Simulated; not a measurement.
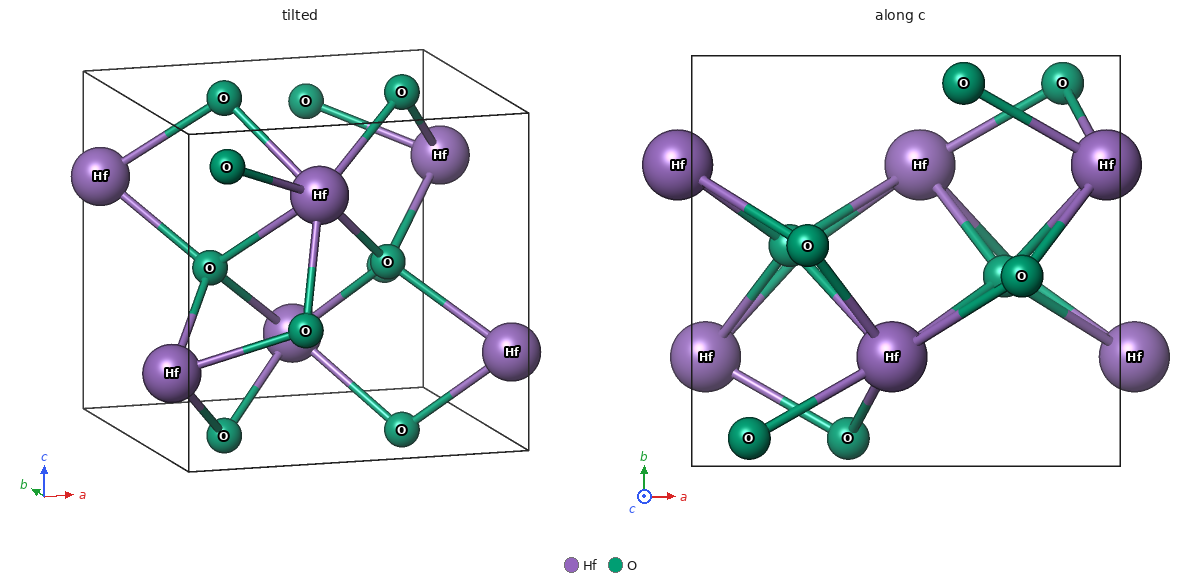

A ball-and-stick picture of a crystal structure, seen slightly off an axis and along the c axis. The parallelepiped is the conventional unit cell.

HfO$_{2}$, space group Pca2_1 (No. 29), a = 5.294 Å, b = 5.069 Å, c = 5.101 Å, α = 90.00°, β = 90.00°, γ = 90.00°. Source of the structure: a structure listed in the Materials Project. Earlier steps of the study, as a rule a relaxation of our own, may have changed the cell and positions, so they can lie some per cent off the listed ones. The program was used for an electronic-structure calculation on it.

This one geometry was computed with an electronic-structure code (DFT, plane waves, PAW) at four levels of theory: PBE with spin-orbit coupling, PBEsol, r2SCAN and PBE.

**Which level gives the highest pressure at this volume, and what does that say about its equilibrium volume?**

Highest: PBE with spin-orbit coupling (-0.2 GPa) and PBE (0.0 GPa), which points to the largest equilibrium volume. Lowest, with the smallest volume: PBEsol (-7.5 GPa). Levels within 0.5 GPa of each other can't be told apart.

**How does the band gap change with the level of theory?**

PBEsol: a gap of 4.27 eV, indirect; PBE with spin-orbit coupling: a gap of 4.32 eV, indirect; PBE: a gap of 4.37 eV, indirect; r2SCAN: a gap of 4.88 eV, indirect.

**Collect the results in a table.**

| level | cutoff (eV) | k-mesh of the run's cell | gap (eV) | pressure (GPa) |
| --- | --- | --- | --- | --- |
| PBE with spin-orbit coupling | 420 | 4×6×6 | 4.32 | -0.2 |
| PBEsol | 420 | 4×6×6 | 4.27 | -7.5 |
| r2SCAN | 500 | 4×6×6 | 4.88 | -5.7 |
| PBE | 420 | 4×6×6 | 4.37 | 0.0 |

Gaps are taken on the k-mesh, the band path or extra points of each run.

Wall time of the runs with 12 atoms in the input: PBEsol single point, 78 s; PBE single point, 81 s; r2SCAN single point, 2.2 min; PBE single point with spin-orbit coupling, 5.4 min. They ran on 4 threads of Intel Xeon at 2.7 GHz. Launch command: `dft run input.yaml --threads 4 --pin off --max-ram 10240MiB --backend cpu --events-out ev --progress --plain --runs-dir out`. Each time covers all that its run computed. The hosts were shared, and the program was a development build.
